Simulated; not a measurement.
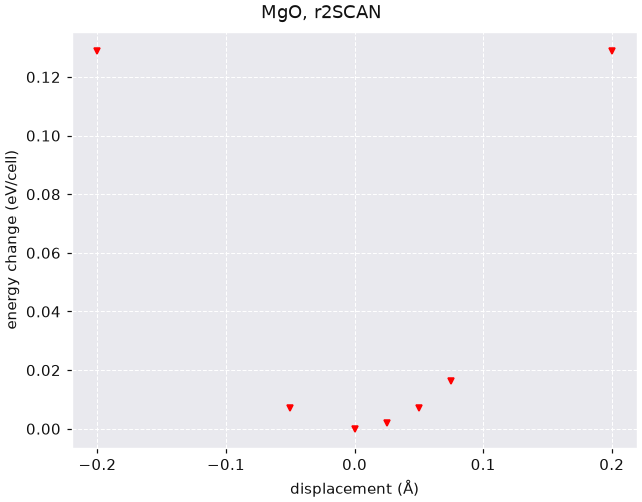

The figure shows the energy change against displacement for MgO, space group Fm-3m (No. 225).

The given structure:
```yaml
crystal:
  lattice:
    - [0.00000, 2.10211, 2.10211]
    - [2.10211, 0.00000, 2.10211]
    - [2.10211, 2.10211, 0.00000]
  atoms:
    - { symbol: Mg, position: [0.00000, 0.00000, 0.00000] }
    - { symbol: O, position: [0.50000, 0.50000, 0.50000] }
```

Calculation: all atoms of one element of a crystal moved along a line, all else fixed, by plane-wave density functional theory with PAW datasets, free energies less that of the undisturbed cell; scalar-relativistic. Level: r2SCAN, no spin polarisation.

- wave cutoff: 500 eV
- k mesh: 10×10×10
- occupations: Gaussian
- smearing width: 0.05 eV
- k shift: (0, 0, 0) (mesh steps)
- start: relaxed
- moved element: Mg
- direction: (0, 1, 0) (Cartesian unit vector)

The points at displacement −0.15, −0.05, 0.1 and 0.2 follow from computed ones by symmetry.

The points at displacement −0.150 Å, −0.100 Å, 0.100 Å, 0.125 Å, 0.150 Å and 0.175 Å are left out of the plot. What values does the calculation give there?

| displacement (Å) | energy change (eV/cell) |
| --- | --- |
| −0.150 | 0.0685 |
| −0.100 | 0.0292 |
| 0.100 | 0.0292 |
| 0.125 | 0.0465 |
| 0.150 | 0.0685 |
| 0.175 | 0.0958 |

Cost: 8 of the runs behind this (r2SCAN single point; inputs of 2 atoms) took 2.6 to 7.2 s of wall time each (median 5.4 s), on one thread of Arm Neoverse V1. Launch command: `dft run input.yaml --threads 1 --pin off --max-ram 2560MiB --backend cpu --events-out ev --progress --plain --runs-dir out`. The hosts were shared with other jobs. The program was a development build.
